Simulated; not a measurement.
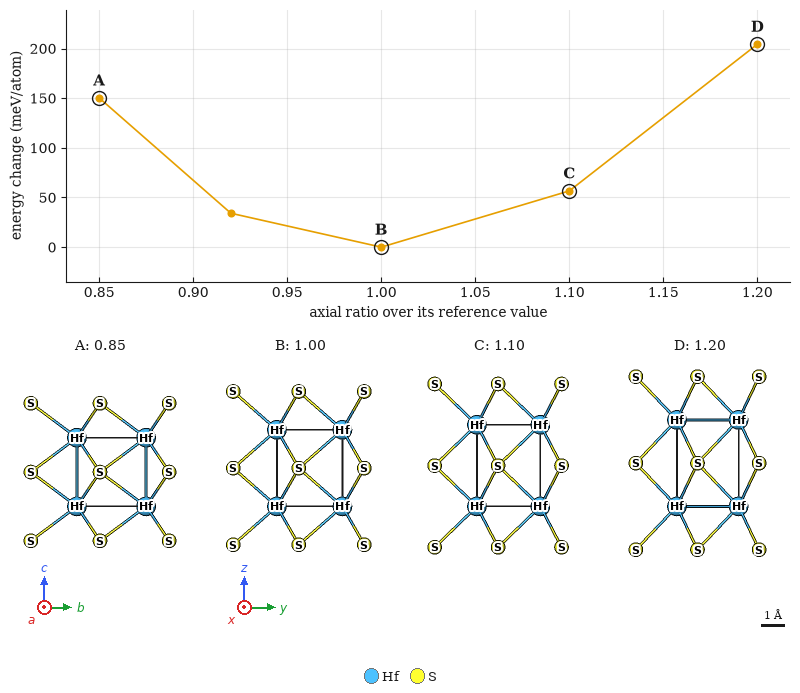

Solid HfS (P-6m2): the ratio of the cell's length along z to its lengths across, counted as 1 for the reference, is changed at fixed volume (a c/a path), with the atoms kept at their fractional coordinates. x, y and z are the Cartesian axes of the input. The lettered frames are marked on the plot. Style: ball-and-stick. Shown: the cell of the calculation, along the a axis.

All numbers below come from DFT LDA, scalar-relativistic, plane waves, PAW. (plane-wave cutoff 420 eV; k-point mesh 18 × 18 × 16; occupations gaussian; smearing width 0.15 eV; no spin polarisation). Energies (free energies at the smearing named) are counted from the cell as listed in its source, which wasn't relaxed.

Question: What does the scan show?

Answer: Of the computed points the lowest is at the relative ratio 1.00, 0.0 meV/atom. At the ends of the scan the energy is 150.2 meV/atom (0.85) and 204.3 meV/atom (1.20). The unrelaxed reference is under a pressure of −7.1 GPa. The distortion keeps the space group P-6m2. At the relative ratio 1.20 the cell of the drawing goes a 3.385 → 3.186 Å, b 3.385 → 3.186 Å, c 3.429 → 3.872 Å.

Timing: 5 of the runs behind this (LDA single point; inputs of 2 atoms) needed 16 to 21 s of wall time each (median 17 s), on one thread (processor not recorded). The program was a development build.
